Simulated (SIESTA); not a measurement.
## Energy of HfO2 along an even scaling of the cell

System: HfO2 (P4₂/nmc, 6 atoms in the cell).
Method: Kohn-Sham DFT of a periodic cell, PBEsol, PseudoDojo 0.4 standard, converted to PSML, no spin polarisation (SIESTA 5.4.2).

The 7 runs differ only in the geometry, by an even scaling of the cell at fixed fractional positions. The structure derives from a Materials Project entry.

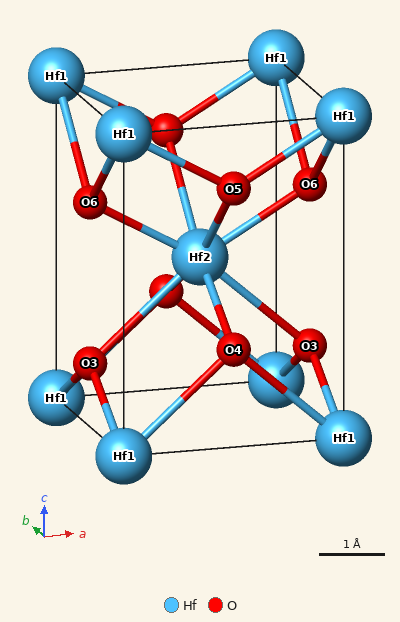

Figure 1. The structure of run 4 (ball-and-stick view of the cell of the calculation, seen slightly off an axis; atoms are numbered from 1 in the order of the input).

**Input of run 4**
```
SystemName                      HfO2
SystemLabel                     HfO2
NumberOfSpecies                 2
NumberOfAtoms                   6
%block ChemicalSpeciesLabel
  1  72 Hf
  2   8 O
%endblock ChemicalSpeciesLabel

LatticeConstant                 1.0 Ang
%block LatticeVectors
     3.5580193300     0.0000000000     0.0000000000
     0.0000000000     3.5580193300     0.0000000000
     0.0000000000     0.0000000000     5.1718612100
%endblock LatticeVectors
AtomicCoordinatesFormat         Fractional
%block AtomicCoordinatesAndAtomicSpecies
     0.0000000000     0.0000000000     0.0000000000  1  Hf
     0.5000000000     0.5000000000     0.5000000000  1  Hf
     0.0000000000     0.5000000000     0.1972078800  2  O
     0.5000000000     0.0000000000     0.3027921200  2  O
     0.5000000000     0.0000000000     0.8027921200  2  O
     0.0000000000     0.5000000000     0.6972078800  2  O
%endblock AtomicCoordinatesAndAtomicSpecies

%block kgrid.MonkhorstPack
    8   0   0  0.0
    0   8   0  0.0
    0   0   5  0.0
%endblock kgrid.MonkhorstPack
XC.Functional                   GGA
XC.Authors                      PBEsol
PAO.BasisSize                   DZP
PAO.EnergyShift                 0.003 Ry
Mesh.Cutoff                     800 Ry
OccupationFunction              FD
ElectronicTemperature           0.05 eV
MaxSCFIterations                120
SCF.MustConverge                false
SCF.Mixer.Method                Pulay
SCF.Mixer.Weight                0.25
SCF.Mixer.History               8
SCF.DM.Tolerance                5.0e-05
SCF.H.Tolerance                 1.0e-03 eV
WriteForces                     true
Charge.Mulliken                 end
Charge.Hirshfeld                end
Charge.Voronoi                  end
SaveRho                         true
SaveElectrostaticPotential      true
%block PAO.Basis
  Hf 5
  n=5 0 2
    3.241 0.000
  n=6 0 2
    8.114 0.000
  n=5 1 2
    3.929 0.000
  n=6 1 1
    8.114
  n=5 2 2
    7.842 0.000
%endblock PAO.Basis
```

Command:
```bash
siesta HfO2.fdf > HfO2.out 2>&1
```

Lattice vectors (Å) and fractional positions of run 4:
```
   3.558019    0.000000    0.000000
   0.000000    3.558019    0.000000
   0.000000    0.000000    5.171861
Hf  0.000000  0.000000  0.000000
Hf  0.500000  0.500000  0.500000
O   0.000000  0.500000  0.197208
O   0.500000  0.000000  0.302792
O   0.500000  0.000000  0.802792
O   0.000000  0.500000  0.697208
```

Run 2 has the same physical settings and fractional positions; its lattice vectors (Å) are:
```
   3.509932    0.000000    0.000000
   0.000000    3.509932    0.000000
   0.000000    0.000000    5.101963
```

**Results, with one run withheld**

| run | volume per atom (Å³) | free energy per atom, from the lowest run given (meV) | pressure (GPa) | gap on the mesh (eV) |
| --- | --- | --- | --- | --- |
| 1 | 10.257 | 55.66 | 23.06 | 4.71 |
| 2 | 10.476 | ? | ? | ? |
| 3 | 10.694 | 11.56 | 9.86 | 4.58 |
| 4 | 10.912 | 2.09 | 4.14 | 4.51 |
| 5 | 11.130 | 0.00 | −0.95 | 4.45 |
| 6 | 11.349 | 4.49 | −5.54 | 4.38 |
| 7 | 11.567 | 14.95 | −9.75 | 4.32 |

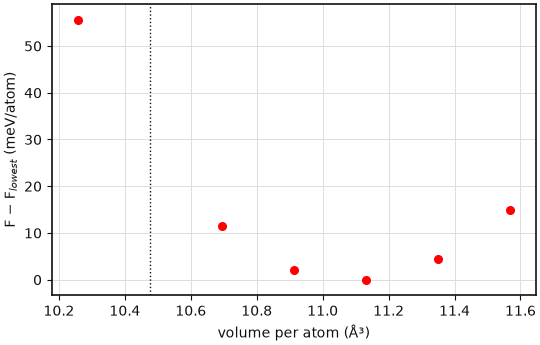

Figure 2. Free energy per atom of the runs given; the dotted line marks run 2.

What should run 2 give?

A cubic polynomial in V^(−2/3) (the Birch–Murnaghan form), fitted to the 6 runs given, misses them by at most 0.03 meV per atom. With x = V^(−2/3) − 0.20254 Å⁻², it reads F = 0.85455 + 1386.5 x + 4.8442e+05 x² + 1.553e+05 x³ (meV per atom). At run 2 it gives 29.06 meV per atom, and the run itself gives 29.13. The slope of the fit gives a pressure −dF/dV of 16.05 GPa there, and the run prints 16.04 GPa. The fit has its minimum at 11.088 Å³ per atom, where V d²F/dV² gives 251 GPa. Cell shape and fractional positions are held, so this is the stiffness under even scaling; the relaxed bulk modulus wasn't computed. The gap on the mesh goes, without turning, from 4.71 eV in run 1 to 4.32 eV in run 7; run 2 has 4.65 eV. These are gaps of this functional on this mesh, which can miss the band edges; they aren't the measured gap.

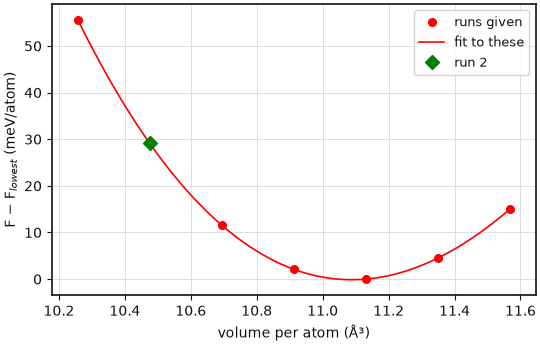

Figure 3. The fit and the withheld run.

**Some lines of the output (run 2)**
```
[...]
outcell: Cell volume (Ang**3)        :     62.8543
stepf: Fermi-Dirac step function
siesta: Etot    =     -4859.844220
siesta: FreeEng =     -4859.844220
        iscf     Eharris(eV)        E_KS(eV)     FreeEng(eV)     dDmax    Ef(eV) dHmax(eV)
siesta: E_KS(eV) =            -4873.2230
siesta: E_KS - E_eggbox =     -4873.2230
siesta: Etot    =     -4873.222958
siesta: FreeEng =     -4873.222958
siesta:         Fermi =      -4.460435
siesta: Cell volume =         62.854258 Ang**3
    Orbital volume contribution        =           4.194215 eV
```

Notes: Points of doubt noted for this run: mulliken charges of long orbitals. Spin–orbit coupling is left out, which matters for Hf. With a small basis of atomic orbitals these values can differ much from converged plane-wave results.

Timing: 7 timed runs behind this (PBEsol single point; inputs of 6 atoms) needed 1.9 to 2.1 min of wall time each (median 2 min), on one thread of Arm Neoverse V2. The hosts were shared with other jobs.
